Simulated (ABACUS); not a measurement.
## Electronic-structure run, with input and output: CsPbCl$_{3}$ (part 1 of 2)

The run: band-structure run of CsPbCl$_{3}$ (5 atoms in the cell). Method and program: Kohn-Sham DFT of a periodic cell, r2SCAN, SG15 ONCV 1.2 PBE, no spin polarisation (ABACUS 3.10.1).

The structure derives from an entry of the Crystallography Open Database. It belongs to a series of runs on one base structure; here: bands on the converged density.

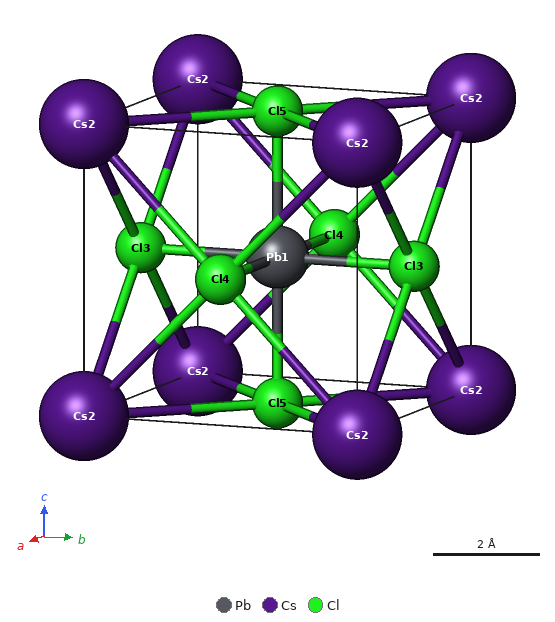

**Figure 1.** The structure as given in the input (ball-and-stick view of the cell of the calculation, seen slightly off an axis; atoms are numbered from 1 in the order of the input). An atom can appear more than once, as a periodic image.

### Input
```
INPUT_PARAMETERS
suffix              CsPbCl3
calculation         nscf
basis_type          pw
pseudo_dir          ./
symmetry            -1
dft_functional      MGGA_X_R2SCAN+MGGA_C_R2SCAN
ecutwfc             73.0
pseudo_rcut         7
nspin               1
nbands              33
ks_solver           dav
smearing_method     fd
smearing_sigma      0.00367493
scf_thr             1e-08
scf_nmax            100
mixing_type         broyden
mixing_beta         0.7
mixing_tau          1
init_chg            file
pw_diag_thr         1e-07
out_band            1
kpar                4
```

### File STRU
```
ATOMIC_SPECIES
Pb 207.2000 Pb_ONCV_PBE-1.2.upf
Cs 132.9055 Cs_ONCV_PBE-1.2.upf
Cl 35.4500 Cl_ONCV_PBE-1.2.upf

LATTICE_CONSTANT
1.8897261246

LATTICE_VECTORS
5.6050000000 0.0000000000 0.0000000000
0.0000000000 5.6050000000 0.0000000000
0.0000000000 0.0000000000 5.6050000000

ATOMIC_POSITIONS
Direct

Pb
0.0
1
0.5000000000 0.5000000000 0.5000000000 1 1 1

Cs
0.0
1
0.0000000000 0.0000000000 0.0000000000 1 1 1

Cl
0.0
3
0.5000000000 0.0000000000 0.5000000000 1 1 1
0.0000000000 0.5000000000 0.5000000000 1 1 1
0.5000000000 0.5000000000 0.0000000000 1 1 1
```

### File KPT
```
K_POINTS
8
Line
0.00000000 0.00000000 0.00000000 6 // G
0.00000000 0.50000000 0.00000000 6 // X
0.50000000 0.50000000 0.00000000 6 // M
0.00000000 0.00000000 0.00000000 6 // G
0.50000000 0.50000000 0.50000000 6 // R
0.00000000 0.50000000 0.00000000 1 // X
0.50000000 0.50000000 0.00000000 6 // M
0.50000000 0.50000000 0.50000000 1 // R
```

Hardware: 4 threads of Intel Xeon (Granite Rapids), 32 GiB of memory available, shared host.

Launch command:
```bash
OMP_NUM_THREADS=1 mpirun -np 4 abacus > log
```

### The program's output
```
ABACUS v3.10.1

               Atomic-orbital Based Ab-initio Computation at UStc

 ------------------------------------------------------------------------------------

 READING GENERAL INFORMATION
                           global_out_dir = OUT.CsPbCl3/
                           global_in_card = INPUT
                               pseudo_dir = ./
                              orbital_dir =
                                    DSIZE = 4
                                    GSIZE = 1

 READING UNITCELL INFORMATION
                                    ntype = 3
                  lattice constant (Bohr) = 1.88973
              lattice constant (Angstrom) = 1

 READING ATOM TYPE 1
                               atom label = Pb
                      L=0, number of zeta = 1
                      L=1, number of zeta = 1
                      L=2, number of zeta = 1
             number of atom for this type = 1

 READING ATOM TYPE 2
                               atom label = Cs
                      L=0, number of zeta = 1
                      L=1, number of zeta = 1
                      L=2, number of zeta = 1
             number of atom for this type = 1

 READING ATOM TYPE 3
                               atom label = Cl
                      L=0, number of zeta = 1
                      L=1, number of zeta = 1
                      L=2, number of zeta = 1
             number of atom for this type = 3

                        TOTAL ATOM NUMBER = 5
DIRECT COORDINATES
    atom                   x                   y                   z     mag                  vx                  vy                  vz
taud_Pb1            0.5000000000        0.5000000000        0.5000000000  0.0000        0.0000000000        0.0000000000        0.0000000000
taud_Cs1            0.0000000000        0.0000000000        0.0000000000  0.0000        0.0000000000        0.0000000000        0.0000000000
taud_Cl1            0.5000000000        0.0000000000        0.5000000000  0.0000        0.0000000000        0.0000000000        0.0000000000
taud_Cl2            0.0000000000        0.5000000000        0.5000000000  0.0000        0.0000000000        0.0000000000        0.0000000000
taud_Cl3            0.5000000000        0.5000000000        0.0000000000  0.0000        0.0000000000        0.0000000000        0.0000000000

                          Volume (Bohr^3) = 1188.29
                             Volume (A^3) = 176.087

 Lattice vectors: (Cartesian coordinate: in unit of a_0)
               +5.605                  +0                  +0
                   +0              +5.605                  +0
                   +0                  +0              +5.605
 Reciprocal vectors: (Cartesian coordinate: in unit of 2 pi/a_0)
            +0.178412                  -0                  +0
                   -0           +0.178412                  -0
                   +0                  -0           +0.178412
 The esolver type has been set to : ksdft_pw

                PAO radial cut off (Bohr) = 7

 Read in pseudopotential file is Pb_ONCV_PBE-1.2.upf
                     pseudopotential type = NC
          exchange-correlation functional = PBE
                 nonlocal core correction = 0
                        valence electrons = 14
                                     lmax = 3
                           number of zeta = 0
                     number of projectors = 8
                           L of projector = 0
                           L of projector = 0
                           L of projector = 1
                           L of projector = 1
                           L of projector = 2
                           L of projector = 2
                           L of projector = 3
                           L of projector = 3
 XC functional updated to : MGGA_X_R2SCAN+MGGA_C_R2SCAN
          exchange-correlation functional = MGGA_X_R2SCAN+MGGA_C_R2SCAN
                PAO radial cut off (Bohr) = 7

 Read in pseudopotential file is Cs_ONCV_PBE-1.2.upf
                     pseudopotential type = NC
          exchange-correlation functional = PBE
                 nonlocal core correction = 0
                        valence electrons = 9
                                     lmax = 2
                           number of zeta = 0
                     number of projectors = 6
                           L of projector = 0
                           L of projector = 0
                           L of projector = 1
                           L of projector = 1
                           L of projector = 2
                           L of projector = 2
 XC functional updated to : MGGA_X_R2SCAN+MGGA_C_R2SCAN
          exchange-correlation functional = MGGA_X_R2SCAN+MGGA_C_R2SCAN
                PAO radial cut off (Bohr) = 7

 Read in pseudopotential file is Cl_ONCV_PBE-1.2.upf
                     pseudopotential type = NC
          exchange-correlation functional = PBE
                 nonlocal core correction = 0
                        valence electrons = 7
                                     lmax = 1
                           number of zeta = 0
                     number of projectors = 4
                           L of projector = 0
                           L of projector = 0
                           L of projector = 1
                           L of projector = 1
 XC functional updated to : MGGA_X_R2SCAN+MGGA_C_R2SCAN
          exchange-correlation functional = MGGA_X_R2SCAN+MGGA_C_R2SCAN
     initial pseudo atomic orbital number = 0

 SETUP THE ELECTRONS NUMBER
            electron number of element Pb = 14
      total electron number of element Pb = 14
            electron number of element Cs = 9
      total electron number of element Cs = 9
            electron number of element Cl = 7
      total electron number of element Cl = 21
            AUTOSET number of electrons:  = 44
                           occupied bands = 22
                                   NBANDS = 33
                                   NLOCAL = 45

%%%%%%%%%%%%%%%%%%%%%%%%%%%%%%%%%%%%%%%%%%%%%%%%%%%%%%%%%%%%%%%%%%%%%%%%%%%%%%%%%%%%%%%%%%%%%%%%%%%%%%%%%%
 Warning: the number of valence electrons in pseudopotential > 4 for Pb: [Xe] 4f14 5d10 6s2 6p2
 Warning: the number of valence electrons in pseudopotential > 1 for Cs: [Xe] 6s1
 Pseudopotentials with additional electrons can yield (more) accurate outcomes, but may be less efficient.
 If you're confident that your chosen pseudopotential is appropriate, you can safely ignore this warning.
%%%%%%%%%%%%%%%%%%%%%%%%%%%%%%%%%%%%%%%%%%%%%%%%%%%%%%%%%%%%%%%%%%%%%%%%%%%%%%%%%%%%%%%%%%%%%%%%%%%%%%%%%%

 SETUP THE PLANE WAVE BASIS
 energy cutoff for charge/potential (unit:Ry) = 292
            fft grid for charge/potential = [ 60, 60, 60 ]
                        fft grid division = [ 1, 1, 1 ]
        big fft grid for charge/potential = [ 60, 60, 60 ]
                                     nbxx = 216000
                                     nrxx = 216000

 SETUP PLANE WAVES FOR CHARGE/POTENTIAL
                    number of plane waves = 100137
                         number of sticks = 2601

 PARALLEL PW FOR CHARGE/POTENTIAL
     PROC   COLUMNS(POT)             PW
        1           2601         100137
 --------------- sum -------------------
        1           2601         100137
                            number of |g| = 694
                                  max |g| = 26.3878
                                  min |g| = 0

----------- Double Check Mixing Parameters Begin ------------
mixing_type: broyden
mixing_beta: 0.7
mixing_gg0: 1
mixing_gg0_min: 0.1
mixing_ndim: 8
----------- Double Check Mixing Parameters End ------------

 SETUP K-POINTS
                                    nspin = 1
                                   nkstot = 38
K-POINTS DIRECT COORDINATES
 KPOINTS    DIRECT_X    DIRECT_Y    DIRECT_Z  WEIGHT
       1  0.00000000  0.00000000  0.00000000  1.0000
       2  0.00000000  0.08333333  0.00000000  1.0000
       3  0.00000000  0.16666667  0.00000000  1.0000
       4  0.00000000  0.25000000  0.00000000  1.0000
       5  0.00000000  0.33333333  0.00000000  1.0000
       6  0.00000000  0.41666667  0.00000000  1.0000
       7  0.00000000  0.50000000  0.00000000  1.0000
       8  0.08333333  0.50000000  0.00000000  1.0000
       9  0.16666667  0.50000000  0.00000000  1.0000
      10  0.25000000  0.50000000  0.00000000  1.0000
      11  0.33333333  0.50000000  0.00000000  1.0000
      12  0.41666667  0.50000000  0.00000000  1.0000
      13  0.50000000  0.50000000  0.00000000  1.0000
      14  0.41666667  0.41666667  0.00000000  1.0000
      15  0.33333333  0.33333333  0.00000000  1.0000
      16  0.25000000  0.25000000  0.00000000  1.0000
      17  0.16666667  0.16666667  0.00000000  1.0000
      18  0.08333333  0.08333333  0.00000000  1.0000
      19  0.00000000  0.00000000  0.00000000  1.0000
      20  0.08333333  0.08333333  0.08333333  1.0000
      21  0.16666667  0.16666667  0.16666667  1.0000
      22  0.25000000  0.25000000  0.25000000  1.0000
      23  0.33333333  0.33333333  0.33333333  1.0000
      24  0.41666667  0.41666667  0.41666667  1.0000
      25  0.50000000  0.50000000  0.50000000  1.0000
      26  0.41666667  0.50000000  0.41666667  1.0000
      27  0.33333333  0.50000000  0.33333333  1.0000
      28  0.25000000  0.50000000  0.25000000  1.0000
      29  0.16666667  0.50000000  0.16666667  1.0000
      30  0.08333333  0.50000000  0.08333333  1.0000
[... 8 further k points ...]

           k-point number in this process = 10
       minimum distributed K point number = 9

[... K-POINTS CARTESIAN COORDINATES: 10 rows ...]

[... K-POINTS DIRECT COORDINATES: 10 rows ...]

 SETUP PLANE WAVES FOR WAVE FUNCTIONS
     energy cutoff for wavefunc (unit:Ry) = 73
              fft grid for wave functions = [ 60, 60, 60 ]
                    number of plane waves = 13949
                         number of sticks = 697

 PARALLEL PW FOR WAVE FUNCTIONS
     PROC   COLUMNS(POT)             PW
        1            697          13949
 --------------- sum -------------------
        1            697          13949

 SETUP NONLOCAL PSEUDOPOTENTIALS IN PLANE WAVE BASIS
 Pb non-local projectors:
 projector 1 L=0
 projector 2 L=0
 projector 3 L=1
 projector 4 L=1
 projector 5 L=2
 projector 6 L=2
 projector 7 L=3
 projector 8 L=3
 Cs non-local projectors:
 projector 1 L=0
 projector 2 L=0
 projector 3 L=1
 projector 4 L=1
 projector 5 L=2
 projector 6 L=2
 Cl non-local projectors:
 projector 1 L=0
 projector 2 L=0
 projector 3 L=1
 projector 4 L=1
      TOTAL NUMBER OF NONLOCAL PROJECTORS = 74

 Init Non-Local PseudoPotential table :
 Init Non-Local-Pseudopotential done.

                                     npwx = 12556

 -------------------------------------------
 NONSELF-CONSISTENT
 -------------------------------------------
                                 init_chg = file
 try to read charge from file
 Read in the charge density: OUT.CsPbCl3//CsPbCl3-CHARGE-DENSITY.restart
 try to read kinetic energy density from file
 Read in the kinetic energy density: OUT.CsPbCl3//CsPbCl3-TAU-DENSITY.restart
```
